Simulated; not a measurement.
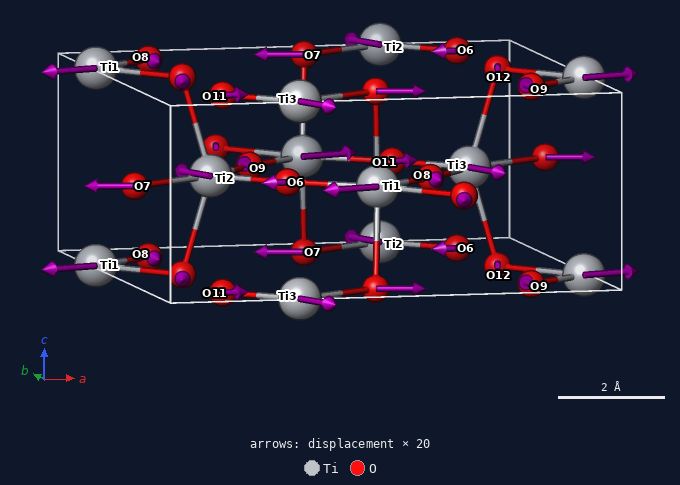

A relaxation of a crystal of TiO₂ (built on the database structure type). The starting structure is drawn; purple arrows show the displacements (the part carried along by the change of the cell is left out), magnified 20 times.

The picture is a ball-and-stick view of the conventional cell (2 times the calculation's cell), seen slightly off an axis. Lengths and directions refer to the drawn axes.

Level of theory: DFT, PBEsol, plane waves, PAW. (plane-wave cutoff 420 eV; k-point mesh 6 × 6 × 6; occupations fermi dirac; smearing width 0.02 eV; no spin polarisation; cell and atoms relaxed; force threshold 0.005 eV/Å)

Question: Describe the change and its energy.

Answer: The largest moves relative to the cell, 0.063 Å, are those of Ti atoms. By element the largest moves are Ti 0.063 Å, O 0.049 Å. The volume changes by −3.3 %, with a = b 8.809 → 8.664 Å (−1.6 %), c 3.765 → 3.762 Å (−0.1 %). Among the contacts that change: O–Ti 2.398 → 2.261 Å, Ti–Ti 3.229 → 3.166 Å, O–Ti 1.858 → 1.813 Å, O–Ti 1.771 → 1.785 Å. Bond angles that change, for instance: O–Ti–O 103.6° → 100.6°, Ti–O–Ti 102.5° → 99.7°, O–Ti–O 95.3° → 97.8°. The space group stays I4/m (No. 87). The energy falls by 7.7 meV per atom in 6 accepted moves (9 points after the start). Largest force component: 0.067 eV/Å at the start, 0.00061 eV/Å at the end. Pressure: −5.52 GPa at the start and −0.01 GPa at the end. The line search rejected the trial step at point 4 of the run, counted from 0. The SCF was repeated twice at an unchanged geometry on a basis and grid sized afresh for the cell, which shifted the energy by 1.4 meV per atom at most. Cost: 44 s on 1 × NVIDIA H100 80GB HBM3 with 2 threads of AMD EPYC 7R13 Processor (Zen 3) (shared host), peak memory 1.3 GiB.
